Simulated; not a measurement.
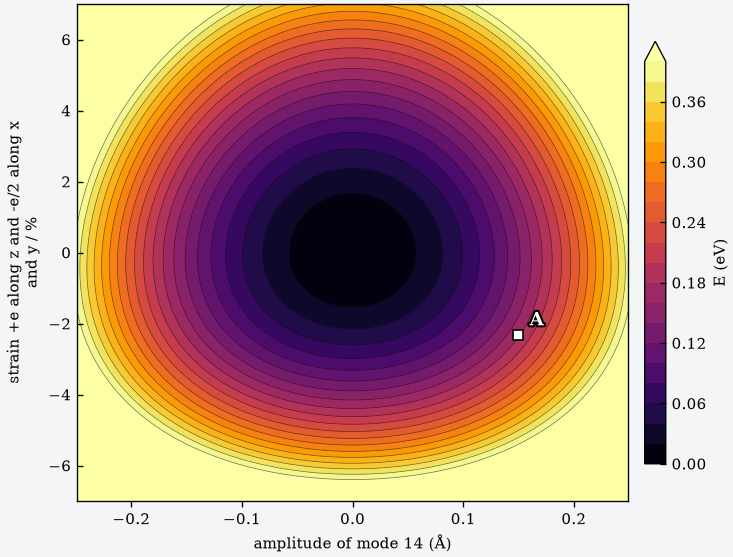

Al3Pt2 (P-3m1, No. 164; 5 atoms in the cell). 
- The energy is mapped over a normal mode and a strain (zone-centre modes of the 5-atom cell of this scan) (x along [1 0 0], y along [1 2 0], z along [0 0 1] of the conventional cell).
- First axis: amplitude of mode 14 (336 cm⁻¹), largest displacement in the unstrained cell. Second axis: strain +e along z and -e/2 along x and y.
- Nothing is relaxed (the pattern is fixed in fractional coordinates).
- Grid: 11 × 7 points; 42 points were computed and 35 follow by symmetry.
- Points are written as (first, second).
- Energies: eV per cell, counted from the lowest grid point.
- Computed with an electronic-structure code, DFT PBEsol, scalar-relativistic, plane waves, PAW. Settings: cutoff 420 eV, k-mesh 12×12×8 in the order of the run's cell vectors, gaussian smearing 0.15 eV, no spin polarisation.

The picture shows filled contours, one colour for all values above the top of the scale, the point A. Between grid points the surface is interpolated.

> Which way does the force act at A, and how strong is it?

A, at (0.149 Å, −2.33 %), is not a stationary point. The computed force is 1.8 eV for each Å towards smaller values of the first coordinate and 0.039 eV for each 1 % towards larger values of the second coordinate.

The run behind this (5 atoms in its input) took 9.6 min on 4 threads of Arm Neoverse V2. Launch command: `dft run input.yaml --threads 4 --pin off --max-ram 8192MiB --backend cpu --events-out ev --progress --plain --runs-dir out`. The host was shared, and the program was a development build.
